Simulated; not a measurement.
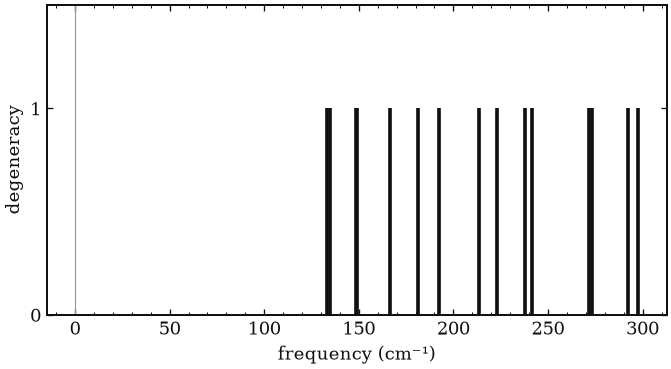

**Figure.** Zone-centre optical phonon frequencies (the three acoustic modes are left out) for NbAs₂, space group C2/m (No. 12).

No frequency is imaginary, so the structure is stable to these displacements (zone-boundary modes weren't tested here). The highest mode lies at 297.8 cm⁻¹.

Method: harmonic phonon frequencies at the zone centre with atoms at rest in the given cell, without the long-range term of polar modes, the three translations left out, imaginary frequencies are negative; plane waves with PAW datasets, Γ-centred k mesh. Level: LDA, no spin polarisation.

- wave cutoff: 420 eV
- k mesh: 12×12×6
- occupations: Fermi–Dirac
- smearing width: 0.15 eV
- pressure: 0 GPa
- phonon method: linear response

Structure:
```cif
data_structure
_symmetry_space_group_name_H-M 'P 1'
_symmetry_Int_Tables_number 1
_cell_length_a 4.9300
_cell_length_b 4.9300
_cell_length_c 7.7230
_cell_angle_alpha 117.459
_cell_angle_beta 117.459
_cell_angle_gamma 39.630
_cell_volume 104.36
loop_
_atom_site_label
_atom_site_type_symbol
_atom_site_fract_x
_atom_site_fract_y
_atom_site_fract_z
_atom_site_occupancy
Nb1 Nb 0.15701 0.15701 0.19571 1
Nb2 Nb 0.84299 0.84299 0.80429 1
As1 As 0.40532 0.40532 0.10834 1
As2 As 0.59468 0.59468 0.89166 1
As3 As 0.85877 0.85877 0.47139 1
As4 As 0.14123 0.14123 0.52861 1
```

Keep in mind: metal sensitive to the k mesh.

Cost: a run of the LDA phonon calculation behind this needed 11 min (wall time) on 2 threads of virtual AMD Turin (Zen 5), with a peak memory of 3.9 GiB. Launch command: `dft run input.yaml --threads 2 --pin off --max-ram 6144MiB --backend cpu --events-out ev --progress --plain --runs-dir out`. The host was shared with other jobs. The program was a development build.
